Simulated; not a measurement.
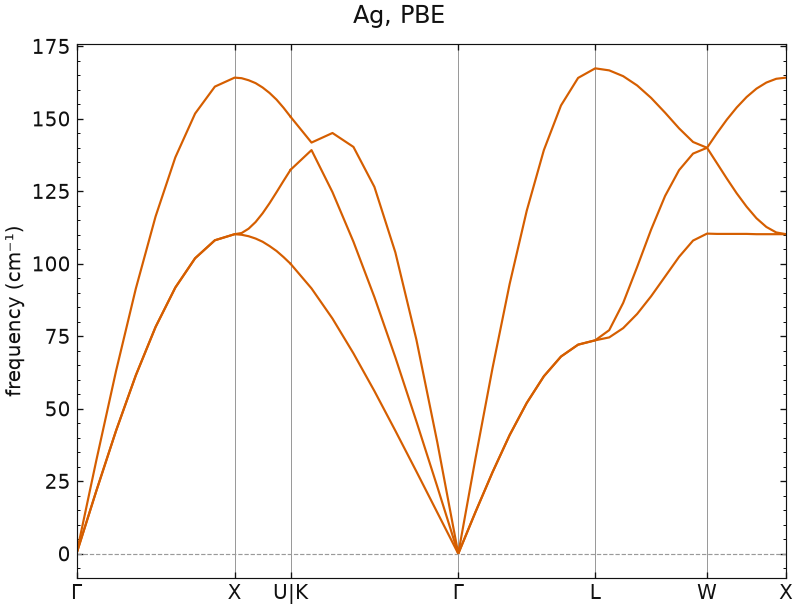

The plot gives the computed phonon dispersion along Γ–X–U|K–Γ–L–W–X for Ag, space group Fm-3m (No. 225). Imaginary frequencies are drawn as negative.

Structure:
```yaml
crystal:
  lattice:
    - [0.00000, 2.06025, 2.06025]
    - [2.06025, 0.00000, 2.06025]
    - [2.06025, 2.06025, 0.00000]
  atoms:
    - { symbol: Ag, position: [0.00000, 0.00000, 0.00000] }
```

Computed with an electronic-structure code: harmonic phonon frequencies at points of high symmetry, interpolated from the force constants of a q mesh with the long-range term in polar insulators, imaginary frequencies are negative; plane waves with PAW datasets, Γ-centred k mesh. Level: PBE, no spin polarisation.

wave cutoff 420 eV; k mesh 20×20×20; occupations Fermi–Dirac; smearing width 0.15 eV; volume relative to the relaxed cell 0.98; phonon method linear response; q mesh 2×2×2.

This calculation gives: highest frequency on the path 167.4 cm⁻¹ and lowest frequency at U 100.0 cm⁻¹.

Now the cell is expanded by 2.0 % in volume, to 17.85 Å³/atom. What happens?

The highest frequency on the path falls from 167.4 to 158.4 cm⁻¹ (−5.4 %) and the lowest frequency at U falls from 100.0 to 95.5 cm⁻¹ (−4.5 %). The shift of the highest frequency on the path amounts to a Grüneisen parameter of 2.74.

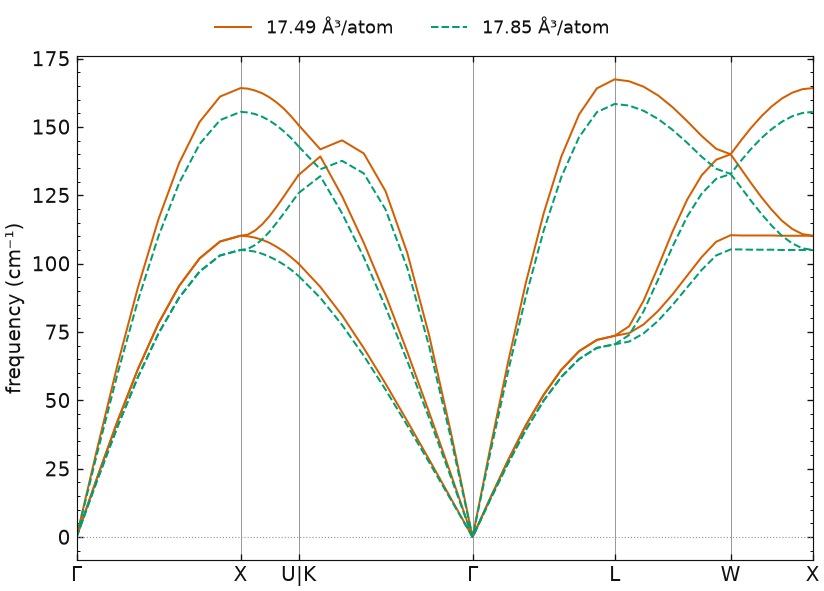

The two results together.

For both, limits of the calculation: metal sensitive to the k mesh.

Of two timed runs behind this (PBE phonon), the shorter took 70 s of wall time and the longer 77 s, on one thread of Intel Xeon Platinum 8488C (Sapphire Rapids). Launch command: `dft run input.yaml --threads 1 --pin off --max-ram 3072MiB --backend cpu --events-out ev --progress --plain --runs-dir out`. The hosts were shared with other jobs. The program was a development build.
